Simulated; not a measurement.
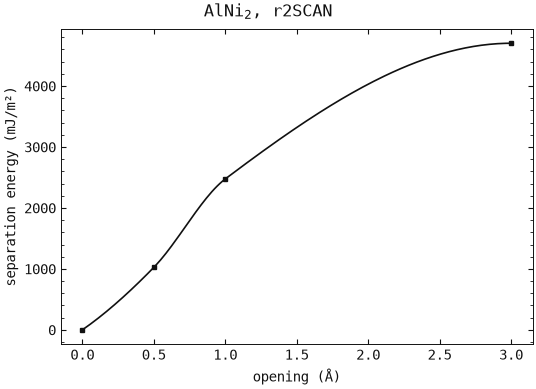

Plotted: separation energy against opening for AlNi₂, space group P-3m1 (No. 164).

Starting cell:
```xyz
12
Lattice="-1.9893 -3.4456 0.0000 1.9893 -3.4456 0.0000 0.0000 0.0000 9.8187" Properties=species:S:1:pos:R:3 pbc="T T T"
Al    0.0000   -4.5942    0.4661
Al    0.0000   -4.5942    5.3754
Al    0.0000   -2.2971    3.5105
Al    0.0000   -2.2971    8.4198
Ni    0.0000   -4.5942    2.8981
Ni    0.0000   -4.5942    7.8075
Ni    0.0000   -2.2971    1.0784
Ni    0.0000   -2.2971    5.9878
Ni   -1.9893   -3.4456    1.9883
Ni   -1.9893   -3.4456    6.8976
Ni   -1.9893   -3.4456    9.3523
Ni   -1.9893   -3.4456    4.4429
```

Calculation: rigid opening of a crystal across a plane by lengthening cell vector c along the normal, one cut a cell, unrelaxed, by plane-wave density functional theory with PAW datasets, free energies less that of the undisturbed cell; scalar-relativistic. Level: r2SCAN, no spin polarisation.

| setting | value |
| --- | --- |
| wave cutoff | 500 eV |
| k mesh | 14×14×5 |
| occupations | Gaussian |
| smearing width | 0.15 eV |
| k shift | (0, 0, 0) (mesh steps) |
| start | relaxed |
| height of the cut | 0 (fraction of cell vector c) |

From this curve and the settings, what does the calculation give for the traction at the same points?

The traction goes from 0.03 GPa at opening 0.0 Å to 2.89 GPa at 3.0 Å, not monotonically, with a high of 30.17 GPa at 0.5 Å.

```
opening (Å)  traction (GPa)
        0.0            0.03
        0.5           30.17
        1.0           25.54
        3.0            2.89
```

Note: no spin polarisation, a magnetic state may lie lower.

Run times: 4 of the runs behind this (r2SCAN single point; inputs of 12 atoms) needed 31 to 80 s of wall time each, on 2 threads of AMD EPYC 9R45 (Zen 5). Launch command: `dft run input.yaml --threads 2 --pin off --max-ram 5120MiB --backend cpu --events-out ev --progress --plain --runs-dir out`. The hosts were shared, and the program was a development build.
